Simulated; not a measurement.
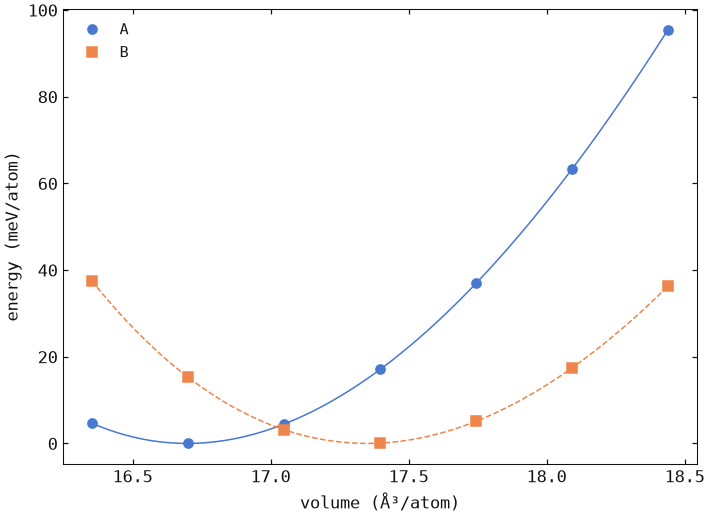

The figure compares two calculations of the energy against volume, each curve from its own zero. The first is for TaAs, space group I4_1md (No. 109).

The cell holds 4 atoms.

Calculation: plane-wave DFT, no spin polarisation; energies at scaled volumes of the given cell, shape and fractions fixed, counted from the fit's minimum, third-order Birch-Murnaghan fit. Level: LDA.

```json
{"setting": "k mesh", "value": "11×11×11"}
{"setting": "occupations", "value": "Fermi–Dirac"}
{"setting": "smearing width", "value": "0.05 eV"}
{"setting": "potentials", "value": "built-in PAW"}
{"setting": "wave cutoff", "value": "420 eV"}
{"setting": "density cutoff", "value": "1680 eV"}
```

In the second, the level changes from LDA to r2SCAN. The second calculation uses wave cutoff 500.0 eV.

**Which of A and B is the second calculation, and what did the change do?**

B. The equilibrium volume rises from 16.70 to 17.35 Å³/atom (+3.9 %) and the bulk modulus falls from 202 to 189 GPa (−6.4 %).

For both, limits of the calculation: shape and atomic fractions are frozen while scaling, which makes layered, chain and framework solids too stiff.

V0 and the bulk modulus come from third-order Birch–Murnaghan fits.

Wall times with 4 atoms in the input: LDA single point (7 runs), 27 to 46 s each; r2SCAN single point (7 runs), 52 s to 1.7 min each; LDA equation of state, 3.8 min; r2SCAN equation of state, 8.5 min. They ran on 2 threads of Intel Xeon at 2.5 GHz (Skylake/Cascade Lake). The times give a sense of scale, and aren't a controlled comparison. The hosts were shared, so the times are rough. The program was a development build.
